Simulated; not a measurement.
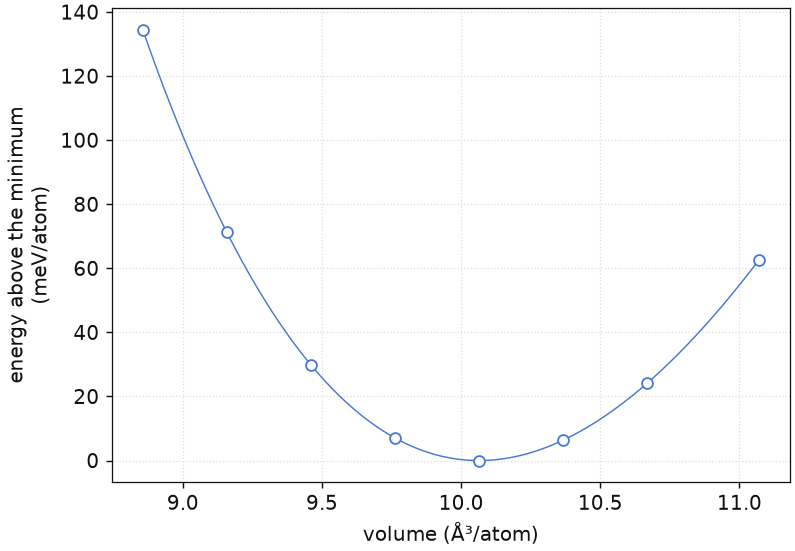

Plotted: energy above the minimum against volume for TiO, space group P-62m (No. 189).

Starting cell:
```xyz
6
Lattice="4.9584 0.0000 0.0000 -2.4792 4.2941 0.0000 0.0000 0.0000 2.8360" Properties=species:S:1:pos:R:3 pbc="T T T"
Ti    2.4792    1.4314    1.4180
Ti    0.0000    2.8628    1.4180
Ti    0.0000    0.0000    0.0000
O     1.5007    2.5992    0.0000
O     1.9571    0.0000    0.0000
O    -0.9786    1.6949    0.0000
```

How it was computed, with an electronic-structure code: third-order Birch-Murnaghan fit to density functional energies at scaled volumes of the given relaxed cell, shape and atoms relaxed at each volume (as far as symmetry leaves them free); energies count from the fitted minimum; plane waves with PAW datasets, Γ-centred k mesh. Level: PBEsol, no spin polarisation.

wave cutoff 420 eV; k mesh 12×12×12; occupations Gaussian; smearing width 0.1 eV.

From this curve and the settings, what does the calculation give for the pressure at the same points?

The pressure falls from 39.96 GPa at volume 8.856 Å³/atom to −18.28 GPa at 11.070 Å³/atom, and changes sign near 10.06 Å³/atom.

| volume (Å³/atom) | pressure (GPa) |
| --- | --- |
| 8.856 | 39.96 |
| 9.158 | 27.43 |
| 9.460 | 16.77 |
| 9.762 | 7.71 |
| 10.064 | 0.00 |
| 10.366 | −6.56 |
| 10.668 | −12.14 |
| 11.070 | −18.28 |

Limits of the calculation: no spin polarisation, a magnetic state may lie lower.

Wall times with 6 atoms in the input, where recorded: PBEsol fixed-volume relaxation (7 runs), 75 s to 1.7 min each on one thread of virtual AMD Turin (Zen 5); PBEsol cell relaxation, 3.7 min on one thread of Arm Neoverse V1. This isn't a like-for-like benchmark. The hosts were shared, so the times are rough. The program was a development build.
